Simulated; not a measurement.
```
Nd As
1.0
     5.99460    0.00000    0.00000
     0.00000    5.99460    0.00000
     0.00000    0.00000    5.99460
Nd As
4 4
Direct
  0.50000 0.50000 0.00000
  0.00000 0.00000 0.00000
  0.00000 0.50000 0.50000
  0.50000 0.00000 0.50000
  0.00000 0.50000 0.00000
  0.50000 0.00000 0.00000
  0.50000 0.50000 0.50000
  0.00000 0.00000 0.50000
```

Space group Fm-3m; the SCF solution may not be the lowest one; Hubbard U of 3.9 eV on Nd f only; spin-polarised.

Theory: DFT, PBE+U, PAW, plane waves, scalar-relativistic.

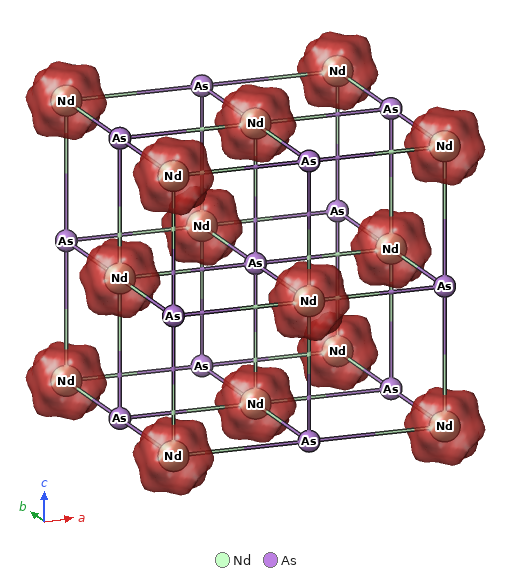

NdAs. Isosurface of the magnetisation density (up minus down) at +0.3 e/Å³ (red), seen at an oblique angle. Sticks mark near contacts.

The density is the valence pseudo-density of a PAW calculation; it isn't the true density close to the nuclei.

Describe the spin distribution.

Answer. The spin density sits on Nd: +3.0 μB (×4) in one cell of 8 atoms, with smaller moments on other sites: As (up to −0.06 μB): parallel moments (a ferromagnetic arrangement) in this solution. The cell of the calculation (4 atoms) carries 6.0 μB of net spin moment.

Time and hardware: a run of the calculation behind this (4 atoms in its input) took 54 s (wall time) on 2 threads of Arm Neoverse V1, with a peak memory of 0.71 GiB. Launch command: `dft run input.yaml --threads 2 --pin off --max-ram 5120MiB --backend cpu --events-out ev --progress --plain --runs-dir out`. The host was shared, and the program was a development build.
